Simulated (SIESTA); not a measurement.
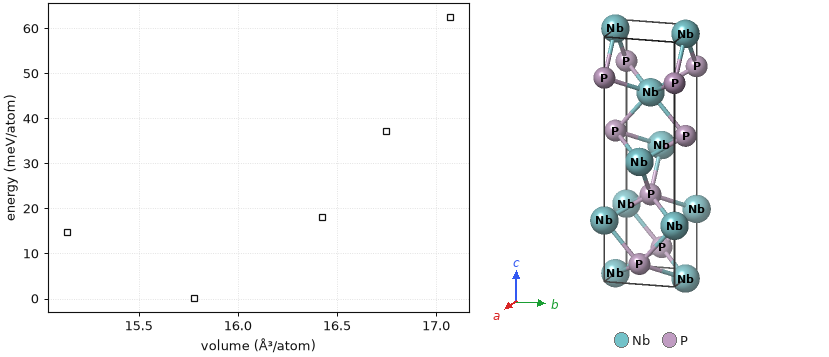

The figure shows the energy against volume for NbP, space group I4_1md (No. 109). The conventional cell is drawn beside the plot.

Cell as given: a = 6.210 Å, b = 6.210 Å, c = 6.210 Å, α = 148.70°, β = 148.70°, γ = 44.85°; 4 atoms.

Method: DFT in numerical atomic orbitals with pseudopotentials, no spin polarisation; energies at scaled volumes of the given cell, shape and fractions fixed, counted from the fit's minimum, third-order Birch-Murnaghan fit (SIESTA 5.4.2). Level: PBEsol.

k mesh 11×11×11; occupations Fermi–Dirac; smearing width 0.05 eV; potentials PseudoDojo 0.4 standard, converted to PSML, two zetas on semicore shells; program settings basis DZP, mesh cutoff 800 Ry.

The points at volume 15.46 Å³/atom and 16.10 Å³/atom are left out of the plot. What values does the calculation give there?

| volume (Å³/atom) | energy (meV/atom) |
| --- | --- |
| 15.46 | 2.91 |
| 16.10 | 5.47 |

Note: mulliken charges mean little with such far-reaching orbitals; the atomic fractions, and in a volume scan the shape, are frozen while scaling, which makes layered, chain and framework solids too stiff.

The PBEsol equation of state behind this (4 atoms in its input) needed 26 min (wall time) on one thread of AMD EPYC 9R45 (Zen 5). The host was shared with other jobs.
